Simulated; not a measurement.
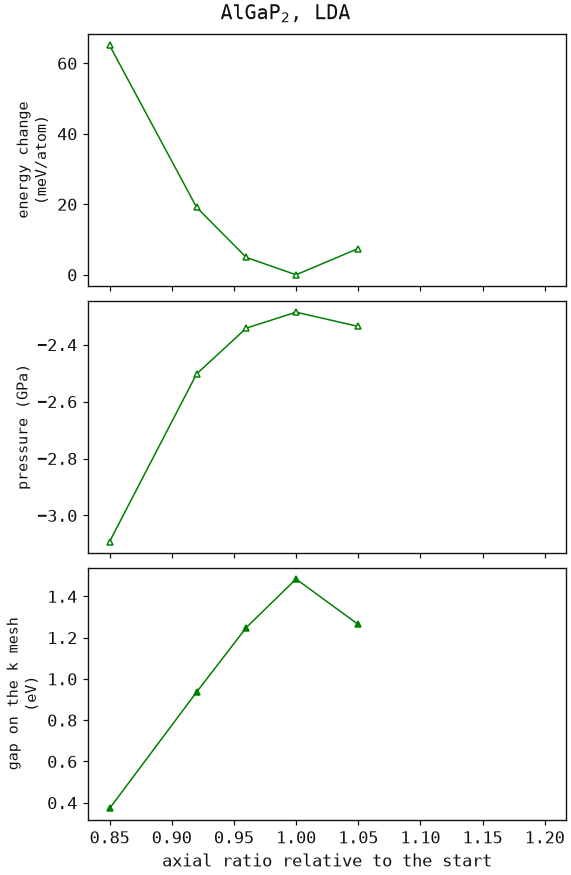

The figure shows the energy change, pressure and gap on the k mesh against relative axial ratio for AlGaP₂, space group P-4m2 (No. 115).

The given structure:
```xyz
4
Lattice="3.8655 0.0000 0.0000 0.0000 3.8655 0.0000 0.0000 0.0000 5.4556" Properties=species:S:1:pos:R:3 pbc="T T T"
Al    1.9327    1.9327    2.7278
Ga    0.0000    0.0000    0.0000
P     0.0000    1.9327    1.3660
P     1.9327    0.0000    4.0896
```

Method: deformation of a crystal at fixed volume, lengths along the axis scaled against those across it, fractional coordinates fixed, by plane-wave density functional theory with PAW datasets, free energies less that of the undisturbed cell, pressure positive in compression; scalar-relativistic. Level: LDA, no spin polarisation.

- wave cutoff: 420 eV
- k mesh: 8×8×6
- occupations: Gaussian
- smearing width: 0.05 eV
- k shift: (0, 0, 0) (mesh steps)
- start: as given
- path: tetragonal
- axis direction: (0, 0, 1) (Cartesian unit vector)

The points at relative axial ratio 1.10 and 1.20 are left out of the plot. What values does the calculation give there?

```json
{"axial ratio relative to the start": "1.10", "energy change (meV/atom)": "30", "pressure (GPa)": "-2.486", "gap on the k mesh (eV)": "1.015"}
{"axial ratio relative to the start": "1.20", "energy change (meV/atom)": "123", "pressure (GPa)": "-2.945", "gap on the k mesh (eV)": "0.466"}
```

Caveats: reference crystal is not relaxed; the atomic fractions, and in a volume scan the shape, are frozen while scaling, which makes layered, chain and framework solids too stiff.

Cost: 7 of the runs behind this (LDA single point; inputs of 4 atoms) took 17 to 25 s of wall time each (median 17 s), on one thread of Arm Neoverse N1. Launch command: `dft run input.yaml --threads 1 --pin off --max-ram 1228MiB --backend cpu --events-out ev --progress --plain --runs-dir out`. The hosts were shared with other jobs. The program was a development build.
